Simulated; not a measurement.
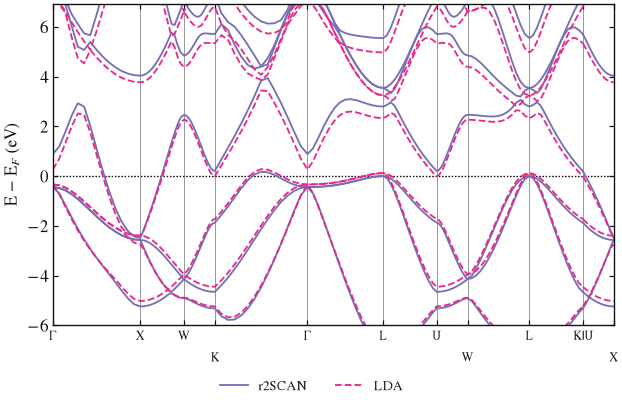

Band structures of rocksalt InP, space group Fm-3m (No. 225), 2 atoms in the primitive cell (cubic a = 5.538 Å), by two methods on the same cell. Each is counted from its own Fermi level.

Question: How do the methods compare?

Answer: Both give a metal. Levels within 1 eV of the Fermi level in either run differ by 0.15 eV on average and by 0.62 eV at most (at Γ). Filled levels 1 to 5 eV under it lie 0.12 eV deeper on average in r2SCAN than in LDA.

Settings. r2SCAN: built-in PAW, no spin polarisation, no spin-orbit coupling, 8×8×8 k mesh, 500 eV cutoff, Fermi-Dirac smearing of 0.05 eV. LDA: built-in PAW, no spin polarisation, no spin-orbit coupling, 8×8×8 k mesh, 420 eV cutoff, Fermi-Dirac smearing of 0.05 eV.

Bands are joined in order of energy. The cell is at −5 GPa in LDA and −2 GPa in r2SCAN. Spin-orbit coupling is left out, which matters for In. The PAW data sets were made with another functional. The k mesh is thin for a metal, so its Fermi level is uncertain. The usual form of InP is zincblende.

Wall time of the runs with 2 atoms in the input: LDA band structure, 2 s; r2SCAN band structure, 4.3 s. They ran on 2 threads of Arm Neoverse V2. The times give a sense of scale, and aren't a controlled comparison. The hosts were shared, and the program was a development build.
